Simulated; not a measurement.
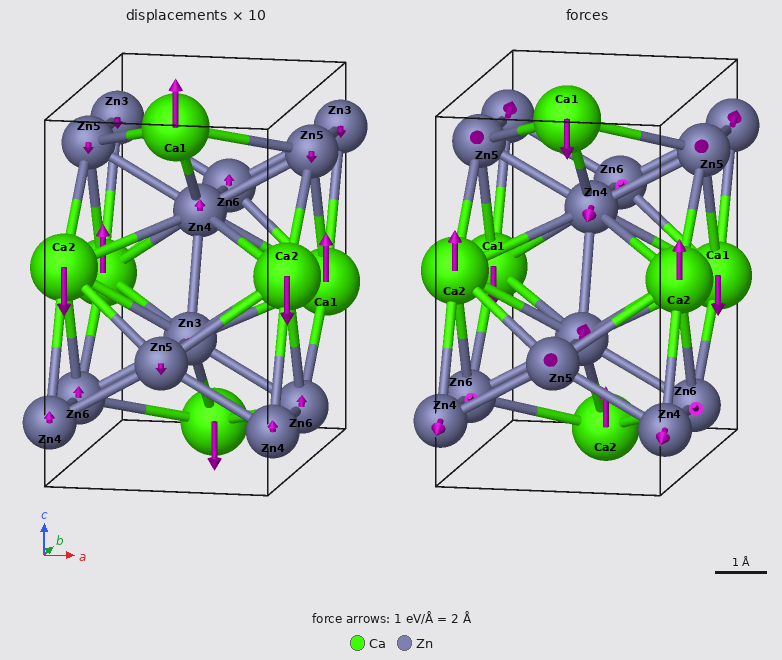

Left: crystalline CaZn2 (set up in Imma) in its unrelaxed database cell, with purple arrows for the displacements applied to it (without the part that the change of the cell carries along). Right: the displaced structure with the computed forces. Besides, the cell is strained by +1.0 % along c, +0.6 % along a, −0.7 % along b (volume +0.8 %). Style: ball-and-stick. Shown: the conventional cell (2 times the calculation's cell), slightly off an axis. Lengths and directions refer to the drawn axes.

Computed with DFT PBE, scalar-relativistic, plane waves, PAW. Settings: plane-wave cutoff 420 eV; k-point mesh 10 × 10 × 10; occupations gaussian; smearing width 0.1 eV; no spin polarisation.

Q: How do the forces relate to the distortion?

A: Atoms are displaced by up to 0.10 Å (root mean square over those that move 0.06 Å) relative to the cell: Ca1 0.10 Å along +c, Zn5 0.02 Å roughly along −c. No relaxation follows. Among the bonded contacts that change: Ca–Zn 3.198 → 3.109 Å, Zn–Zn 2.611 → 2.608 to 2.668 Å, Ca–Zn 3.126 → 3.178 Å, Ca–Zn 3.343 → 3.374 Å. The space group stays Imma (No. 74). The energy rises by 5.9 meV per atom. The pressure goes from 1.4 to 1.4 GPa. The principal stresses (compression positive) are 1.6 GPa along b, 1.4 GPa along c, 1.1 GPa along a. The largest forces, 0.41 eV/Å, act on Ca1 and Ca2; on Ca2 it points along +c. The forces mostly point back along the displacements (cosine −0.81).

Of two timed runs behind this (PBE single point; inputs of 6 atoms), the shorter took 1.7 min of wall time and the longer 2.1 min, on one thread (processor not recorded). Launch command: `dft run input.yaml --threads 1 --pin off --max-ram 1331MiB --backend cpu --events-out ev --progress --plain --runs-dir out`. The program was a development build.
